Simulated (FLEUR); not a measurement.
## Energy of MgB₂ along an even scaling of the cell

System: MgB₂ (P6/mmm, 3 atoms in the cell).
Method: Kohn-Sham DFT of a periodic cell, PBE, all-electron, no spin polarisation (FLEUR MaX-R8.1 (later development tree)).

The 7 runs differ only in the geometry, by an even scaling of the cell at fixed fractional positions. The structure derives from an entry of the Crystallography Open Database.

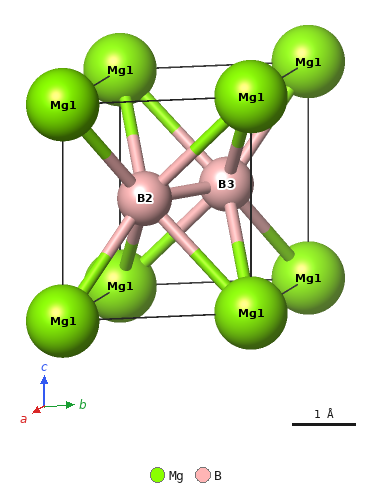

Figure 1. The structure of run 4 (ball-and-stick view of the cell of the calculation, seen slightly off an axis; atoms are numbered from 1 in the order of the input).

### Input of run 4
```
<?xml version="1.0" encoding="UTF-8" standalone="no"?>
<fleurInput fleurInputVersion="0.39">
   <comment>
      MgB2                                                                                                
   </comment>
   <calculationSetup>
      <cutoffs Kmax="4.64" Gmax="14.4" GmaxXC="14.4" numbands="0"/>
      <scfLoop itmax="60" minDistance="0.00001" maxIterBroyd="15" imix="Anderson" alpha="0.05" precondParam="0.0" spinf="2.0" sdNocoIR="T"/>
      <coreElectrons ctail="T" frcor="F" kcrel="0" coretail_lmax="0"/>
      <xcFunctional name="pbe" relativisticCorrections="F"/>
      <magnetism jspins="1"/>
      <soc l_soc="F" theta="0.0" phi="0.0" spav="F"/>
      <expertModes spex="0" secvar="F"/>
      <geometryOptimization l_f="T" forcealpha="1.0" forcemix="BFGS" epsdisp="0.0005" epsforce="0.0002"/>
      <ldaU l_linMix="F" mixParam="0.05" spinf="1.0"/>
   </calculationSetup>
   <cell>
      <bzIntegration valenceElectrons="16.0" mode="hist" fermiSmearingEnergy="0.00183747">
         <kPointListSelection listName="default-1"/>
         <!-- k-points included here -->
         <xi:include xmlns:xi="http://www.w3.org/2001/XInclude" href="kpts.xml"> </xi:include>
      </bzIntegration>
      <!-- symmetry operations included here -->
      <xi:include xmlns:xi="http://www.w3.org/2001/XInclude" href="sym.xml"> </xi:include>
      <bulkLattice scale="1.0">
         <bravaisMatrix>
            <row-1>    5.8298050943909994     0.0000000000000000     0.0000000000000000</row-1>
            <row-2>   -2.9149025471954997     5.0487593109017990     0.0000000000000000</row-2>
            <row-3>    0.0000000000000000     0.0000000000000000     6.6575051369658000</row-3>
         </bravaisMatrix>
      </bulkLattice>
   </cell>
   <atomSpecies>
      <species name="Magnesium (Mg)" element="Mg" atomicNumber="12">
         <mtSphere radius="2.66" gridPoints="879" logIncrement="0.013"/>
         <atomicCutoffs lmax="11" lnonsphr="8"/>
         <electronConfig flipSpins="F">
            <coreConfig>(1s1/2)</coreConfig>
            <valenceConfig>(2s1/2) (2p1/2) (2p3/2) (3s1/2)</valenceConfig>
         </electronConfig>
         <energyParameters s="3" p="2" d="3" f="4"/>
         <lo type="SCLO" l="0" n="2" eDeriv="0"/>
         <lo type="HELO" l="1" n="3" eDeriv="0"/>
         <lo type="HELO" l="1" n="3" eDeriv="1"/>
         <lo type="SCLO" l="2" n="3" eDeriv="2"/>
         <lo type="SCLO" l="3" n="4" eDeriv="2"/>
      </species>
      <species name="Boron (B)" element="B" atomicNumber="5">
         <mtSphere radius="1.51" gridPoints="517" logIncrement="0.02"/>
         <atomicCutoffs lmax="8" lnonsphr="6"/>
         <electronConfig flipSpins="F">
            <coreConfig>(1s1/2)</coreConfig>
            <valenceConfig>(2s1/2) (2p1/2) (2p3/2)</valenceConfig>
            <stateOccupation state="(2p1/2)" spinUp="0.166667" spinDown="0.166667"/>
            <stateOccupation state="(2p3/2)" spinUp="0.333333" spinDown="0.333333"/>
         </electronConfig>
         <energyParameters s="2" p="2" d="3" f="4"/>
         <lo type="SCLO" l="0" n="2" eDeriv="2"/>
         <lo type="SCLO" l="1" n="2" eDeriv="2"/>
         <lo type="SCLO" l="2" n="3" eDeriv="2"/>
      </species>
   </atomSpecies>
   <atomGroups>
      <atomGroup species="Magnesium (Mg)">
         <relPos label="                   1">.0000000000 .0000000000 .0000000000</relPos>
         <force calculate="T" relaxXYZ="TTT"/>
      </atomGroup>
      <atomGroup species="Boron (B)">
         <relPos label="                   2">-1.000/3.000 1.000/3.000 1.000/2.000</relPos>
         <relPos label="                   3">1.000/3.000 -1.000/3.000 1.000/2.000</relPos>
         <force calculate="T" relaxXYZ="TTT"/>
      </atomGroup>
   </atomGroups>
   <output dos="F" band="F" slice="F">
      <checks vchk="F" cdinf="F"/>
      <bandDOS minEnergy="-.5*Htr" maxEnergy="0.5*Htr" sigma="0.015" storeEVData="T"/>
      <vacuumDOS vacdos="F" integ="F" star="F" nstars="0" locx1="0.0" locy1="0.0" locx2="0.0" locy2="0.0" nstm="0" tworkf="0.0"/>
      <unfoldingBand unfoldBand="F" supercellX="1" supercellY="1" supercellZ="1"/>
      <plotting iplot="0" polar="F">
         <plot TwoD="T" vec1="  1.0  0.0  0.0" vec2="  0.0  1.0  0.0" vec3="  0.0  0.0  1.0" zero="  0.0  0.0  0.0" file="plot"/>
      </plotting>
      <chargeDensitySlicing numkpt="0" minEigenval="0.0" maxEigenval="0.0" nnne="0" pallst="F"/>
      <specialOutput eonly="F"/>
      <moessbauerParams electricFieldGradient="T" isomerShift="T" coreHyperfine="T" valenceHyperfine="T"/>
      <magneticCircularDichroism mcd="F" energyLo="-10.0" energyUp="0.0"/>
   </output>
  <!-- We include the file relax.xml here to enable relaxations (see documentation) -->
  <xi:include xmlns:xi="http://www.w3.org/2001/XInclude" href="relax.xml"> <xi:fallback/> </xi:include>
</fleurInput>
```

Command:
```bash
inpgen -f crystal.txt -profile fastHighL; fleur_MPI
```

Lattice vectors (Å) and fractional positions of run 4:
```
   3.085000    0.000000    0.000000
  -1.542500    2.671688    0.000000
   0.000000    0.000000    3.523000
Mg  0.000000  0.000000  0.000000
B   0.666667  0.333333  0.500000
B   0.333333  0.666667  0.500000
```

Run 3 has the same physical settings and fractional positions; its lattice vectors (Å) are:
```
   3.064295    0.000000    0.000000
  -1.532147    2.653757    0.000000
   0.000000    0.000000    3.499355
```

### Results, with one run withheld

```tsv
run	volume per atom (Å³)	free energy per atom, from the lowest run given (meV)
1	9.098	14.48
2	9.292	5.48
3	9.485	?
4	9.679	0.00
5	9.873	2.86
6	10.066	8.98
7	10.260	18.11
```

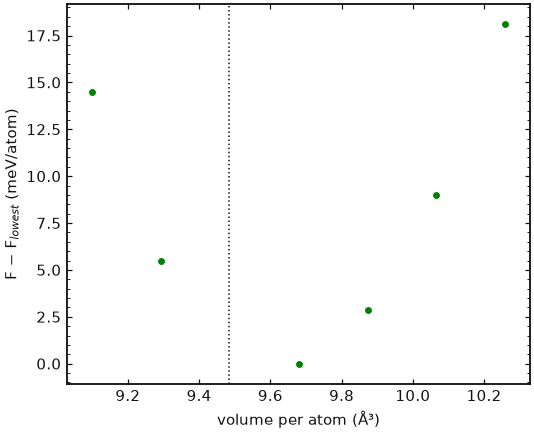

Figure 2. Free energy per atom of the runs given; the dotted line marks run 3.

Estimate the energy of run 3 from the others.

A cubic polynomial in V^(−2/3) (the Birch–Murnaghan form), fitted to the 6 runs given, misses them by at most 0.02 meV per atom. With x = V^(−2/3) − 0.21991 Å⁻², it reads F = 0.13185 − 485.13 x + 2.1078e+05 x² − 2.6347e+05 x³ (meV per atom). At run 3 it gives 0.78 meV per atom, and the run itself gives 0.79. The fit has its minimum at 9.621 Å³ per atom, where V d²F/dV² gives 152 GPa. Cell shape and fractional positions are held, so this is the stiffness under even scaling; the relaxed bulk modulus wasn't computed.

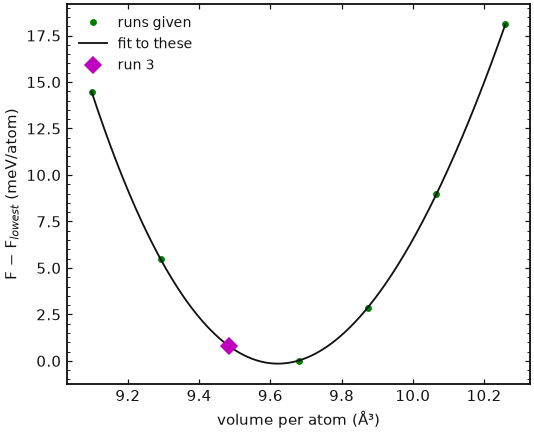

Figure 3. The fit and the withheld run.

### Output (run 3)
```
Welcome to FLEUR        (www.flapw.de)
      MaX-Release 8.1          (www.max-centre.eu)

 ========== k-point set info ==========
 Selected k-point list: default-1
 k-point list type: mesh
 10 x 10 x 8
 Number of k points: 70

 ------------Calculation Setup---------------------------
 Number of MPI-tasks      :            1
 Number of PE/node        :            1
 Number of OMP-threads    :            1
 Most efficient MPI parallelization for:
           1           2           5           7          10          14          35          70
 Additional eigenvalue parallelization possible
 Number of basis functions:          444
 Approximate size of matrices (H+S) per k-point:         0.003 GB
 --------------------------------------------------------

 Iteration:     1   Distance:      16.07811142 me/bohr^3

 Iteration:     2   Distance:      14.85039235 me/bohr^3

 Iteration:     3   Distance:       4.98624607 me/bohr^3

 Iteration:     4   Distance:       4.56028366 me/bohr^3

 Iteration:     5   Distance:       0.73652038 me/bohr^3

 Iteration:     6   Distance:       0.61818999 me/bohr^3

 Iteration:     7   Distance:       0.16899975 me/bohr^3

 Iteration:     8   Distance:       0.05900154 me/bohr^3

 Iteration:     9   Distance:       0.00722949 me/bohr^3

 Iteration:    10   Distance:       0.00858226 me/bohr^3

 Iteration:    11   Distance:       0.00091473 me/bohr^3

 Iteration:    12   Distance:       0.00009898 me/bohr^3

 Iteration:    13   Distance:       0.00007034 me/bohr^3

 Iteration:    14   Distance:       0.00000362 me/bohr^3

 ********************************************************************
 Run finished successfully
 Stop message:
   all done
 ********************************************************************
```

Wall time of the runs with 3 atoms in the input: PBE equation of state (6 runs), 45 to 54 s each; PBE single point, 87 s. They ran on one thread of Arm Neoverse V1. Each time covers all that its run computed. The hosts were shared with other jobs, which can slow a run.
